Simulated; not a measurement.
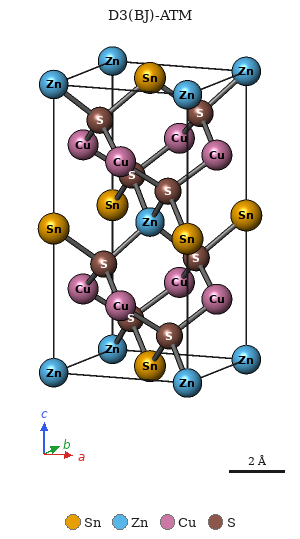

A crystal of ZnCu2SnS4 (set up in I-42m), relaxed (cell and atoms) with several dispersion corrections. The picture shows the result with D3(BJ)-ATM. The picture is a ball-and-stick view of the conventional cell (2 times the calculation's cell), seen slightly off an axis. Lengths and directions refer to the drawn axes.

Computed with an electronic-structure code: PBEsol, built-in PAW. (plane-wave cutoff 420 eV; k-point mesh 7 × 7 × 7; occupations fermi-dirac; smearing width 0.05 eV; no spin polarisation; cell and atoms relaxed; force threshold 0.01 eV/Å)

| dispersion correction | volume (Å³/atom) | a (Å) | c (Å) |
| --- | --- | --- | --- |
| D3(BJ)-ATM | 18.917 | 5.327 | 10.668 |
| none | ? | ? | ? |
| D4 | 19.024 | 5.337 | 10.688 |
| D3(BJ) | 18.827 | 5.318 | 10.651 |

Q: One row is withheld. What does the calculation give there?

A: With none the volume is the largest of the series, above D4 (19.024). The calculation gives 19.405 Å³/atom (a = 5.372 Å, c = 10.758 Å). In order of volume: D3(BJ) < D3(BJ)-ATM < D4 < none; the spread is 3.1 %.

Each member starts from this one structure; whether another phase lies lower wasn't checked.

Cost: 4 timed runs behind this (inputs of 8 atoms) took 54 to 62 s of wall time each, on 4 threads of Arm Neoverse V1. Of these: PBEsol cell relaxation, 54 s; PBEsol+D4 cell relaxation, 57 s; PBEsol+D3(BJ) cell relaxation, 62 s. This isn't a like-for-like benchmark. The hosts were shared, and the program was a development build.
